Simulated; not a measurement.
# Run report: LiNbO3, band-structure calculation (part 2 of 2)

Continued. System: LiNbO3 (R-3, 10 atoms in the cell). Method: DFT, r2SCAN+rVV10, plane waves, PAW, no spin polarisation; cutoff 500 eV, 6×6×6 k-mesh, Fermi–Dirac smearing of 0.03 eV. The structure derives from a Materials Project entry. The geometry comes from this level: r2scan-rvv10.

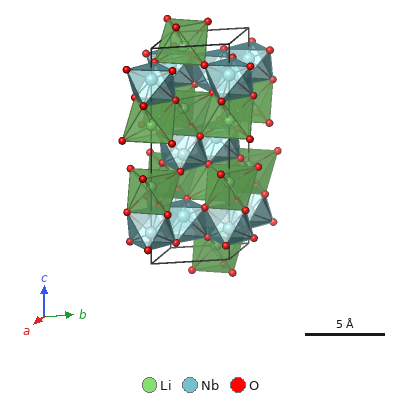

*The input geometry (polyhedral view of the cell 3 times as large as that of the calculation, set on its symmetry axes, seen slightly off an axis; polyhedra are completed across the faces of the cell).*

**File rho_z.tsv**
```
# z_ang	rho[e/angstrom^3]
# format = dft-planar-average/11
# lattice	2.596447018	1.499059385	4.697646474
# lattice	-2.596447018	1.499059385	4.697646474
# lattice	0.000000000	-2.998118769	4.697646474
# sites	10
# site	3	0.000000000	0.000000000	9.061946919
# site	3	0.000000000	0.000000000	5.030992503
# site	41	0.000000000	0.000000000	12.070793722
# site	41	0.000000000	0.000000000	2.022145700
# site	8	-1.022746639	-1.619878315	5.943211015
# site	8	1.914229092	-0.075785413	5.943211015
# site	8	-0.891482453	1.695663729	5.943211015
# site	8	1.022746639	1.619878315	8.149728406
# site	8	-1.914229092	0.075785413	8.149728406
# site	8	0.891482453	-1.695663729	8.149728406
0.000000	8.218770e-1
0.116101	8.208835e-1
0.232202	8.173507e-1
0.348303	8.101276e-1
0.464404	7.987548e-1
0.580505	7.842701e-1
0.696606	7.685199e-1
0.812707	7.527682e-1
0.928807	7.360826e-1
1.044908	7.142099e-1
1.161009	6.817352e-1
1.277110	6.372192e-1
1.393211	5.857910e-1
1.509312	5.367364e-1
1.625413	4.993024e-1
1.741514	4.790158e-1
1.857615	4.750379e-1
1.973716	4.803516e-1
2.089817	4.856037e-1
2.205918	4.845260e-1
2.322019	4.774896e-1
2.438120	4.700373e-1
2.554221	4.669768e-1
2.670321	4.679247e-1
2.786422	4.689742e-1
2.902523	4.679247e-1
3.018624	4.669768e-1
3.134725	4.700373e-1
3.250826	4.774896e-1
3.366927	4.845260e-1
3.483028	4.856037e-1
3.599129	4.803516e-1
3.715230	4.750379e-1
3.831331	4.790158e-1
3.947432	4.993024e-1
4.063533	5.367364e-1
4.179634	5.857910e-1
4.295734	6.372192e-1
4.411835	6.817352e-1
4.527936	7.142099e-1
4.644037	7.360826e-1
4.760138	7.527682e-1
4.876239	7.685199e-1
4.992340	7.842701e-1
5.108441	7.987548e-1
5.224542	8.101276e-1
5.340643	8.173507e-1
5.456744	8.208835e-1
```

**File v_z.tsv**
```
# z_ang	v_es[eV]	v_tot[eV]
# format = dft-planar-average/11
# xc	r2scan
# density_cutoff_ev	2500
# datasets	Li=:simpson_from_first_knot:soft	Nb=:simpson_from_first_knot:soft:shift=0	O=:simpson_from_first_knot:soft:shift=0
# lattice	2.596447018	1.499059385	4.697646474
# lattice	-2.596447018	1.499059385	4.697646474
# lattice	0.000000000	-2.998118769	4.697646474
# sites	10
# site	3	0.000000000	0.000000000	9.061946919
# site	3	0.000000000	0.000000000	5.030992503
# site	41	0.000000000	0.000000000	12.070793722
# site	41	0.000000000	0.000000000	2.022145700
# site	8	-1.022746639	-1.619878315	5.943211015
# site	8	1.914229092	-0.075785413	5.943211015
# site	8	-0.891482453	1.695663729	5.943211015
# site	8	1.022746639	1.619878315	8.149728406
# site	8	-1.914229092	0.075785413	8.149728406
# site	8	0.891482453	-1.695663729	8.149728406
0.000000	-2.745422e-1	-1.303774e1
0.116101	-2.247251e-1	-1.299092e1
0.232202	-8.981706e-2	-1.283051e1
0.348303	4.000969e-2	-1.265110e1
0.464404	1.389472e-1	-1.251170e1
0.580505	2.532892e-1	-1.231654e1
0.696606	3.848052e-1	-1.202714e1
0.812707	5.662365e-1	-1.161463e1
0.928807	9.223432e-1	-1.096814e1
1.044908	1.450314e0	-1.013130e1
1.161009	2.043642e0	-9.222328e0
1.277110	2.651598e0	-8.329145e0
1.393211	3.357615e0	-7.432708e0
1.509312	4.149799e0	-6.471894e0
1.625413	4.869048e0	-5.514186e0
1.741514	5.482996e0	-4.643690e0
1.857615	6.048523e0	-3.876159e0
1.973716	6.575800e0	-3.240700e0
2.089817	6.999857e0	-2.788177e0
2.205918	7.211723e0	-2.546415e0
2.322019	7.203604e0	-2.506697e0
2.438120	7.135053e0	-2.529022e0
2.554221	7.101024e0	-2.496651e0
2.670321	7.105450e0	-2.431418e0
2.786422	7.111588e0	-2.405876e0
2.902523	7.105450e0	-2.431418e0
3.018624	7.101024e0	-2.496651e0
3.134725	7.135053e0	-2.529022e0
3.250826	7.203604e0	-2.506697e0
3.366927	7.211723e0	-2.546415e0
3.483028	6.999857e0	-2.788177e0
3.599129	6.575800e0	-3.240700e0
3.715230	6.048523e0	-3.876159e0
3.831331	5.482996e0	-4.643690e0
3.947432	4.869048e0	-5.514186e0
4.063533	4.149799e0	-6.471894e0
4.179634	3.357615e0	-7.432708e0
4.295734	2.651598e0	-8.329145e0
4.411835	2.043642e0	-9.222328e0
4.527936	1.450314e0	-1.013130e1
4.644037	9.223432e-1	-1.096814e1
4.760138	5.662365e-1	-1.161463e1
4.876239	3.848052e-1	-1.202714e1
4.992340	2.532892e-1	-1.231654e1
5.108441	1.389472e-1	-1.251170e1
5.224542	4.000969e-2	-1.265110e1
5.340643	-8.981706e-2	-1.283051e1
5.456744	-2.247251e-1	-1.299092e1
```

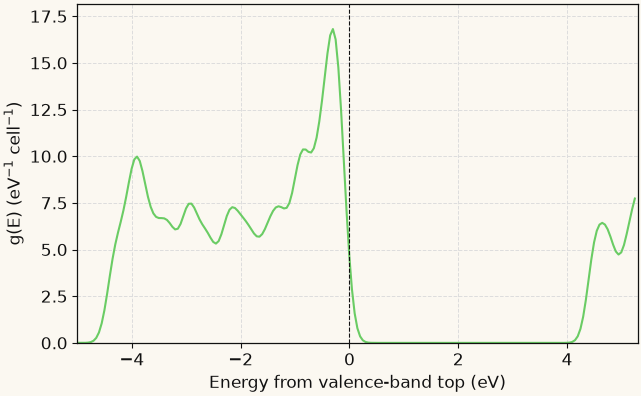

*Density of states (the curve is built from the levels of the k mesh with Gaussians 0.3 eV wide, which also blur the band edges), with energies from the valence-band top.*

There is a gap of 4.41 eV on the k-point mesh. Small ripples come from the finite k-point mesh.

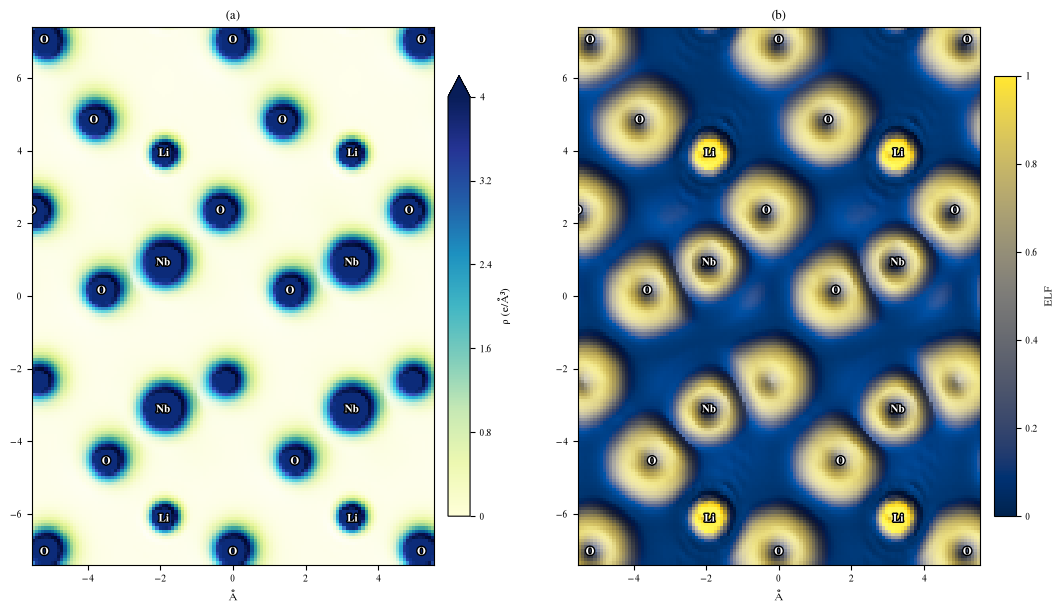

*(a) valence electron density; (b) ELF on the (100) plane of the conventional cell.*

The section cuts through Li, Nb and O sites. Nb–O (1.88 Å): the density is about 1.2 e/Å³ at the midpoint; the ELF peaks at about 0.80 in the valence shell of O, 0.6 Å from its nucleus, and drops to about 0.30 between the two atoms. Li–O (2.12 Å): ρ at the midpoint is about 0.24 e/Å³; the ELF is about 0.55 at the midpoint. Nb–O (2.13 Å): ρ is about 0.63 e/Å³ halfway; the ELF peaks at about 0.80 in the valence shell of O, 0.6 Å from its nucleus, and drops to about 0.20 between the two atoms. Li–O (2.23 Å): ρ at the midpoint is about 0.18 e/Å³; the ELF is about 0.45 at the midpoint (a contact without a shared pair). Away from the nuclei the density in this plane falls to 0.01 e/Å³ at its lowest. The strong features right at Li and Nb lie inside the PAW spheres (semicore, d or f shells) and say nothing about bonding. In a PAW calculation such maps are meaningful between the atoms, not at the nuclei.

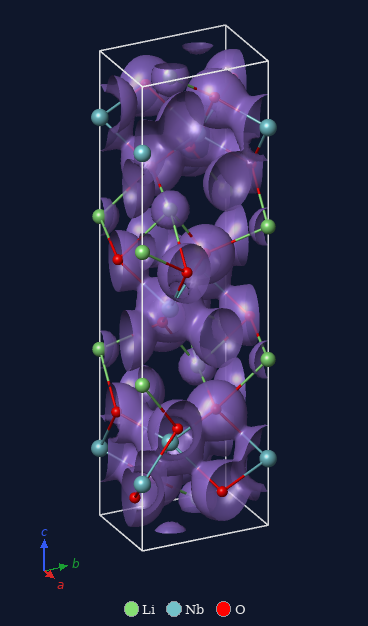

*Isosurface of the valence charge density (pseudo) at 0.5 e/Å³ (purple), seen slightly off an axis. Sticks mark near contacts. The outline is the cell set on symmetry axes.*

At this value the density is joined into sheets; it holds about 80 % of the electrons treated as valence (semicore included). It is pinched off along the Li–O (2.12 Å) and Li–O (2.23 Å) contacts. On the grid the lowest density along these lines, outside the cores, is 1.1 e/Å³ (Nb–O, 1.88 Å), 0.18 e/Å³ (Li–O, 2.12 Å), 0.61 e/Å³ (Nb–O, 2.13 Å) and 0.11 e/Å³ (Li–O, 2.23 Å).

The run was set up as follows.

**The input**
```yaml
crystal:
  lattice:
    - [2.5964470177, 1.4990593846, 4.6976464739]
    - [-2.5964470177, 1.4990593846, 4.6976464739]
    - [0.0, -2.9981187692, 4.6976464739]
  atoms:
    - { symbol: Li, position: [0.6430132599, 0.6430132599, 0.6430132599] }
    - { symbol: Li, position: [0.3569867401, 0.3569867401, 0.3569867401] }
    - { symbol: Nb, position: [0.8565135605, 0.8565135605, 0.8565135605] }
    - { symbol: Nb, position: [0.1434864395, 0.1434864395, 0.1434864395] }
    - { symbol: O, position: [0.0446648998, 0.4385672718, 0.7819143328] }
    - { symbol: O, position: [0.7819143328, 0.0446648998, 0.4385672718] }
    - { symbol: O, position: [0.4385672718, 0.7819143328, 0.0446648998] }
    - { symbol: O, position: [0.9553351002, 0.5614327282, 0.2180856672] }
    - { symbol: O, position: [0.2180856672, 0.9553351002, 0.5614327282] }
    - { symbol: O, position: [0.5614327282, 0.2180856672, 0.9553351002] }
kpoints:
  mp_grid: { grid: [6, 6, 6] }
  band_path:
    path:
      - [0.0, 0.0, 0.0]
      - [-0.5, -0.5, -0.5]
      - [-0.5, -0.2345535319, -0.7654464681]
      - [-0.2345535319, 0.2345535319, -0.5]
      - [0.0, 0.0, -0.5]
      - [0.0, 0.367276766, -0.367276766]
      - [-0.367276766, 0.0, -0.632723234]
      - [-0.5, 0.0, -0.5]
    npoints: 1
hamiltonian:
  xc: r2scan
  dispersion: rvv10
scf:
  occupations: { method: fermi_dirac, width: 0.03 }
  n_extra_bands: 6
output:
  forces: true
  stress: true
  eigenvalues: true
  write_density: true
  write_potential: true
  elf: true
  volumetric_format: npy
```

Command:
```bash
dft run input.yaml --threads 4 --pin off --max-ram 4608MiB --backend cpu --events-out ev --progress --plain --runs-dir out
```

**Key numbers**

- outcome: converged
- space group (tolerance 0.01 Å): R-3 (148)
- electrons treated: 68
- free energy: −12956.2686 eV
- Fermi energy: 8.462 eV
- gap on the k-point mesh: 4.41 eV
- pressure: −0.03 GPa
- largest force (length of the vector): 0.005 eV/Å
- hardware: 4 threads of AMD EPYC 7571, 32 GiB of memory available, shared host
- wall time: 21 s (CPU time 79 s)
- peak memory: 1.1 GiB
